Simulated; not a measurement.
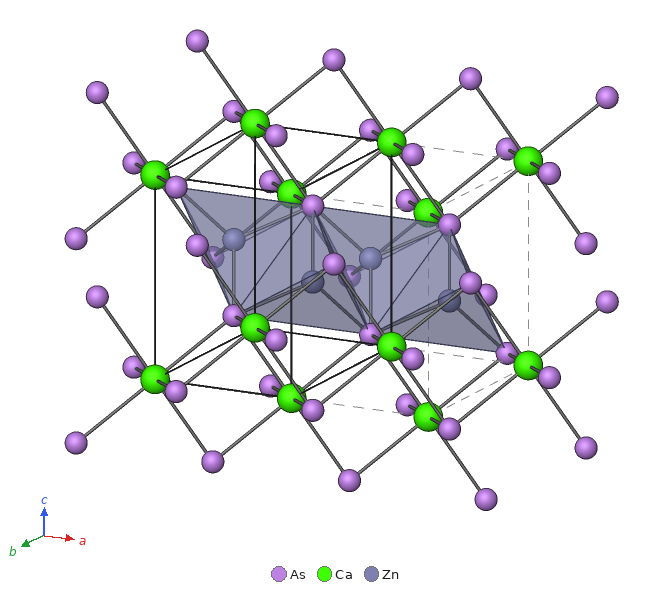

Crystal structure, polyhedral style, seen from a general direction. The structure is repeated 2×1×1 times; solid lines mark one conventional unit cell. A few atoms beyond the faces are included.

The composition is CaZn2As2.

What structure family is shown?

Answer. CaAl₂Si₂ type.

What does the coordination shell of Zn look like?

Answer. Four As in a tetrahedral arrangement.

What are the neighbours of Ca?

Answer. Each Ca has six As in an octahedral arrangement.

Describe the connectivity.

Answer. With all bonds counted the structure is a three-dimensional framework. Leaving out the bonds to Ca, what remains is ZnAs layers parallel to (001).

Name the polyhedra and say how they connect.

Answer. The polyhedra are ZnAs4 tetrahedra; they share corners and edges.

About the cell: it is a structure as deposited in the Crystallography Open Database, scaled to 102.5 % of the listed volume, and it is unrelaxed. It went into a calculation with the program.

Cost: the run behind this (5 atoms in its input) took 88 s of wall time on 2 threads (processor not recorded). The program was a development build.
